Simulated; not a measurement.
## Energy of LaAg along an even scaling of the cell

System: LaAg (Pm-3m, 2 atoms in the cell).
Method: Kohn-Sham DFT of a periodic cell, PBEsol, all-electron LAPW, scalar-relativistic, no spin polarisation.

The 7 runs differ only in the geometry, by an even scaling of the cell at fixed fractional positions. The structure derives from an entry of the Crystallography Open Database.

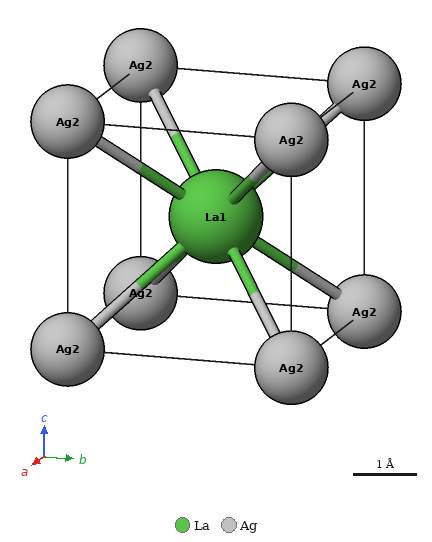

Figure 1. The structure of run 4 (ball-and-stick view of the cell of the calculation, seen slightly off an axis; atoms are numbered from 1 in the order of the input).

### Input of run 4
```yaml
crystal:
  lattice:
    - [3.76, 0.0, 0.0]
    - [0.0, 3.76, 0.0]
    - [0.0, 0.0, 3.76]
  atoms:
    - { symbol: La, position: [0.5, 0.5, 0.5] }
    - { symbol: Ag, position: [0.0, 0.0, 0.0] }
kpoints:
  mp_grid: { grid: [7, 7, 7] }
scf:
  occupations: { method: fermi_dirac, width: 0.05 }
hamiltonian:
  xc: pbesol
  pseudopotentials: { kind: all_electron, lapw: { basis_error: 0.0005 } }
output:
  forces: true
  stress: true
  eigenvalues: true
```

Command:
```bash
dft run input.yaml --threads 2 --pin off --max-ram 6144MiB --backend cpu --events-out ev --progress --plain --runs-dir out
```

Lattice vectors (Å) and fractional positions of run 4:
```
   3.760000    0.000000    0.000000
   0.000000    3.760000    0.000000
   0.000000    0.000000    3.760000
La  0.500000  0.500000  0.500000
Ag  0.000000  0.000000  0.000000
```

Run 2 differs from it as follows:
```diff
-    - [3.76, 0.0, 0.0]
-    - [0.0, 3.76, 0.0]
-    - [0.0, 0.0, 3.76]
+    - [3.7091829598, 0.0, 0.0]
+    - [0.0, 3.7091829598, 0.0]
+    - [0.0, 0.0, 3.7091829598]
```

### Results, with one run withheld

| run | volume per atom (Å³) | free energy per atom, from the lowest run given (meV) | pressure (GPa) |
| --- | --- | --- | --- |
| 1 | 24.984 | 14.99 | 3.60 |
| 2 | 25.516 | ? | ? |
| 3 | 26.047 | 0.69 | 0.81 |
| 4 | 26.579 | 0.00 | −0.38 |
| 5 | 27.110 | 3.05 | −1.44 |
| 6 | 27.642 | 9.45 | −2.40 |
| 7 | 28.173 | 18.86 | −3.26 |

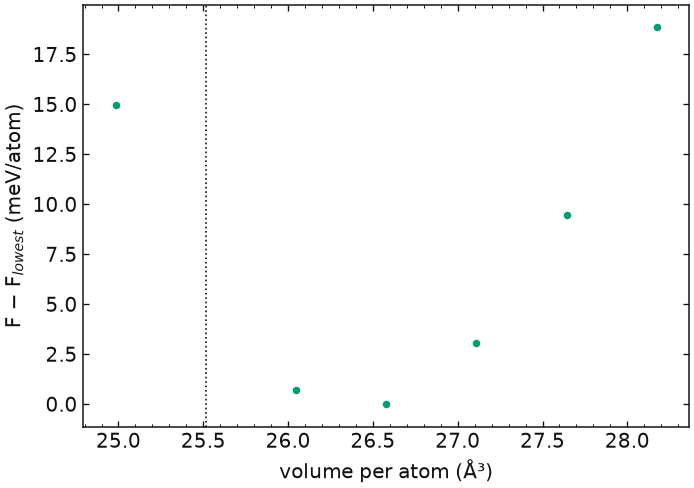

Figure 2. Free energy per atom of the runs given; the dotted line marks run 2.

Fit the runs given and predict run 2.

A cubic polynomial in V^(−2/3) (the Birch–Murnaghan form), fitted to the 6 runs given, misses them by under 0.01 meV per atom. With x = V^(−2/3) − 0.11188 Å⁻², it reads F = 0.47321 − 1508.6 x + 8.3967e+05 x² + 1.1371e+06 x³ (meV per atom). At run 2 it gives 5.52 meV per atom, and the run itself gives 5.53. The slope of the fit gives a pressure −dF/dV of 2.13 GPa there, and the run prints 2.13 GPa. The fit has its minimum at 26.404 Å³ per atom, where V d²F/dV² gives 57.8 GPa: the bulk modulus at this level, since symmetry fixes the shape and the positions.

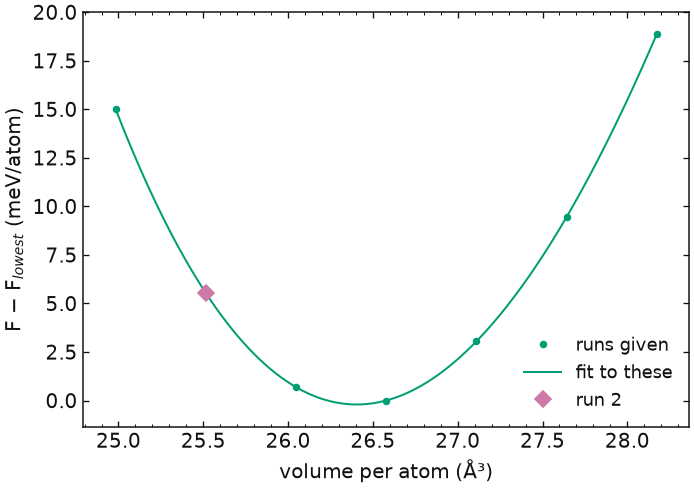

Figure 3. The fit and the withheld run.

### Output, shortened to warnings, some set-up lines, iterations and results (run 2)
```
Basis set: ecut = 186.57535186477725 eV, 305 PW (Γ), exchange–correlation at level 2
Symmetry: 48 space group operations
k-points: 20 of 343
Initial density: superposition of atomic densities (chi_scale 0.1, normalization cell, long waves kept (reshape's long-wave potential 0.00 eV rms))
[...]
SCF iter   1: F=—  HF=-375608.864454 eV  |F-HF|=—  |Δ(HF+E_count)|=         —  Δρ=2.10e-2  dr2=4.19e-1  ethr=8.71e-4  ⟨swp⟩=2.2  Hψ=3830  notcnv=0
SCF iter   2: F=—  HF=-375608.969164 eV  |F-HF|=—  |Δ(HF+E_count)|=   1.05e-1  Δρ=1.77e-2  dr2=3.83e-1  ethr=8.71e-4  ⟨swp⟩=3.0  Hψ=2111  notcnv=0
SCF iter   3: F=—  HF=-375607.882863 eV  |F-HF|=—  |Δ(HF+E_count)|=    1.09e0  Δρ=7.04e-3  dr2=5.10e-2  ethr=7.99e-4  ⟨swp⟩=3.0  Hψ=1974  notcnv=0
SCF iter   4: F=—  HF=-375607.854884 eV  |F-HF|=—  |Δ(HF+E_count)|=         —  Δρ=3.40e-3  dr2=9.17e-3  ethr=1.06e-4  ⟨swp⟩=2.2  Hψ=1884  notcnv=0
SCF iter   5: F=—  HF=-375607.854803 eV  |F-HF|=—  |Δ(HF+E_count)|=   8.12e-5  Δρ=1.80e-3  dr2=3.41e-3  ethr=1.91e-5  ⟨swp⟩=2.0  Hψ=1796  notcnv=0
SCF iter   6: F=—  HF=-375607.854458 eV  |F-HF|=—  |Δ(HF+E_count)|=   3.45e-4  Δρ=5.08e-4  dr2=3.53e-4  ethr=7.11e-6  ⟨swp⟩=2.2  Hψ=1800  notcnv=0
SCF iter   7: F=—  HF=-375607.854349 eV  |F-HF|=—  |Δ(HF+E_count)|=   1.09e-4  Δρ=3.59e-4  dr2=1.81e-4  ethr=7.35e-7  ⟨swp⟩=2.0  Hψ=1796  notcnv=0
SCF iter   8: F=—  HF=-375607.854253 eV  |F-HF|=—  |Δ(HF+E_count)|=   9.58e-5  Δρ=1.37e-4  dr2=2.25e-5  ethr=3.77e-7  ⟨swp⟩=2.1  Hψ=1799  notcnv=0
SCF iter   9: F=—  HF=-375607.854248 eV  |F-HF|=—  |Δ(HF+E_count)|=   4.58e-6  Δρ=4.08e-5  dr2=1.89e-6  ethr=3.93e-9  ⟨swp⟩=2.0  Hψ=3042  notcnv=0
SCF iter  10: F=—  HF=-375607.854246 eV  |F-HF|=—  |Δ(HF+E_count)|=   1.97e-6  Δρ=1.05e-5  dr2=1.19e-7  ethr=3.93e-9  ⟨swp⟩=2.8  Hψ=1814  notcnv=0
SCF iter  11: F=-375607.854246 eV  HF=-375607.854246 eV  |F-HF|=4.48e-9  |Δ(HF+E_count)|=   1.48e-7  Δρ=1.34e-6  dr2=1.00e-9  ethr=2.48e-10  ⟨swp⟩=3.0  Hψ=1842  notcnv=0
SCF 1 converged in 11 iterations: F = -375607.854246 eV  dr2 = 1.00e-9
SCF converged after 11 iterations
Free energy (F): -375607.854246 eV
Harris-Foulkes:  -375607.854246 eV  (|F-HF|=4.48e-9)
Internal energy: -375607.834347 eV  (E = F + TS)
E sigma→0 (E₀):  -375607.844297 eV
Entropy (-TS):   -0.019899 eV (-9.950 meV/atom)
Fermi energy:    16.753890 eV
--- Per-component energies (eV) ---
  E_band       = -2588.023748
  E_kinetic    = 397882.056434
  E_xc         = -9457.831184
  E_electrostatic = -764032.059598  (all electrons and nuclei)
  E_smearing   = -0.019899  (= −TS)
  E_closure    = 0.000000  (closes the sum)
  E_atoms      = -375598.802137  (free atoms, spherical and without spin; not in F)
  Σ components = -375607.854246   (vs F -375607.854246, Δ=0.00e0)
  Basis errors (estimates in eV, not in F): energy 1.4e-4 per atom: plane waves 1.2e-4 (6.2e-5 summed), levels above the bands 2.7e-17, relativity 8.7e-9, radial functions 2.0e-5, core shells 7.2e-9; eigenvalues (radial functions only) 4.9e-7; not estimated: angular momenta, meshes, grids; target …
--- Forces (eV/Å), atoms counted from 1 ---
  atom   1  La    -0.00000000     0.00000000    -0.00000000
  atom   2  Ag    -0.00000000     0.00000000    -0.00000000
  max |Σ_I F_I| component: 1.19e-29 eV/Å
--- Stress (GPa, compression-positive) ---
        2.130593      -0.000000       0.000000
       -0.000000       2.130593       0.000000
        0.000000       0.000000       2.130593
  P = ⅓ Tr σ = 2.1306 GPa (21.306 kbar)
```

Run times: 7 timed runs behind this (PBEsol single point; inputs of 2 atoms) took 2.8 to 3.9 s of wall time each (median 3 s), on 2 threads of Intel Xeon 6975P-C (Granite Rapids). The hosts were shared with other jobs. The program was a development build.
